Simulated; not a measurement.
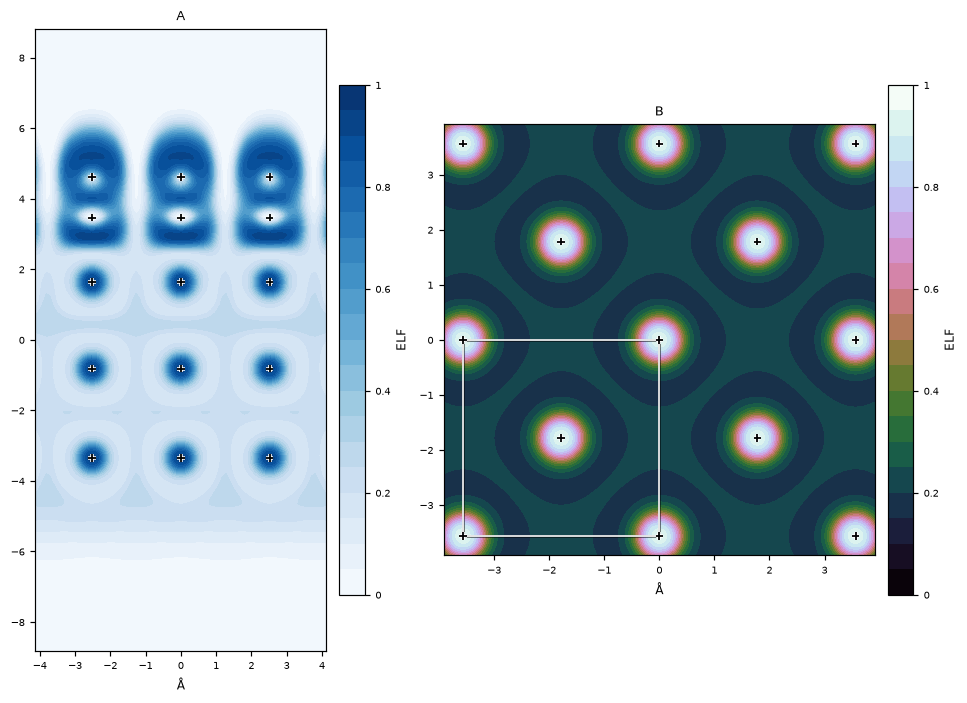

The ELF of 2 systems, each on a plane through atoms (crosses mark nuclei in the plane).

Computed with an electronic-structure code, DFT PBEsol, scalar-relativistic, plane waves, PAW.

System 1: Cu₆CO (slab), the (010) plane of the calculation cell, a cut from vacuum to vacuum. Relaxed with some atoms held in place (force components of up to 0.5 eV/Å remain on those); computed without spin polarisation.

System 2: Cu, the (010) plane of the conventional cell. Space group Fm-3m; computed without spin polarisation.

```
Cu
1.0
     3.56337    0.00000    0.00000
     0.00000    3.56337    0.00000
     0.00000    0.00000    3.56337
Cu
4
Direct
  0.00000 0.00000 0.00000
  0.50000 0.50000 0.00000
  0.50000 0.00000 0.50000
  0.00000 0.50000 0.50000
```

**Match each panel to its system.**

Panel A is system 1, Cu₆CO: the plane holds Cu, C and O. C–O (1.15 Å): the ELF peaks at about 0.85 between the atoms. Panel B is system 2, Cu: the plane holds Cu. Cu–Cu (2.52 Å): the ELF is about 0.20 at the midpoint (no localised pair shows between them).

Wall time of the runs: PBEsol cell relaxation, 2.3 s on 4 threads of Intel Xeon 6975P-C (Granite Rapids); PBEsol relaxation (8 atoms), 4 min on 2 threads of Intel Xeon Platinum 8259CL (Skylake/Cascade Lake). The times give a sense of scale, and aren't a controlled comparison. The hosts were shared with other jobs. The program was a development build.
